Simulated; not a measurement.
Read the following structure.

```cif
data_structure
_symmetry_space_group_name_H-M 'P 1'
_symmetry_Int_Tables_number 1
_cell_length_a 3.7296
_cell_length_b 3.7296
_cell_length_c 5.0501
_cell_angle_alpha 90.000
_cell_angle_beta 90.000
_cell_angle_gamma 120.000
_cell_volume 60.84
loop_
_atom_site_label
_atom_site_type_symbol
_atom_site_fract_x
_atom_site_fract_y
_atom_site_fract_z
_atom_site_occupancy
Pt1 Pt 0.00000 0.00000 0.00000 1
Se1 Se 0.66667 0.33333 0.74470 1
Se2 Se 0.33333 0.66667 0.25530 1
```

### What does this file describe?

It has the composition PtSe₂. Symmetry: P-3m1 (No. 164), primitive hexagonal lattice. In terms of structure types, this is cadmium iodide (CdI₂, 1T) type. Content of the cell: 1 Pt, 2 Se (Z = 1). The Pt atoms are each bonded to six Se in a distorted octahedral arrangement at 2.51 Å. Se is surrounded by three Pt in a trigonal pyramidal arrangement at 2.51 Å. The contacts within bonding distance build PtSe2 layers parallel to (001).

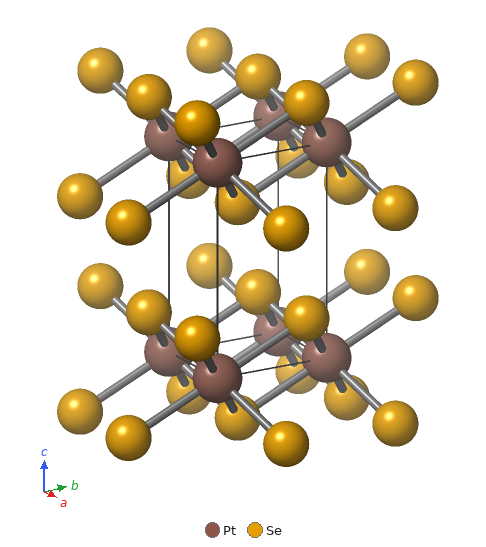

View slightly off an axis, drawn as a ball-and-stick model. The frame is the conventional unit cell; atoms at its boundary are shown with their periodic copies. Atoms just outside the outline that bond to atoms inside are added.

Starting structure: a structure listed in the Materials Project. It was relaxed with DFT r2SCAN, scalar-relativistic, plane waves, PAW under a constraint or pressure on the cell, so some stress remains.

Timing: the run behind this (3 atoms in its input) took 3.3 min of wall time on one thread of Intel Xeon at 2.7 GHz, with a peak memory of 0.67 GiB. Command: `dft run input.yaml --threads 1 --pin off --max-ram 2560MiB --backend cpu --events-out ev --progress --plain --runs-dir out`. The host was shared, so the time is rough. The program was a development build.
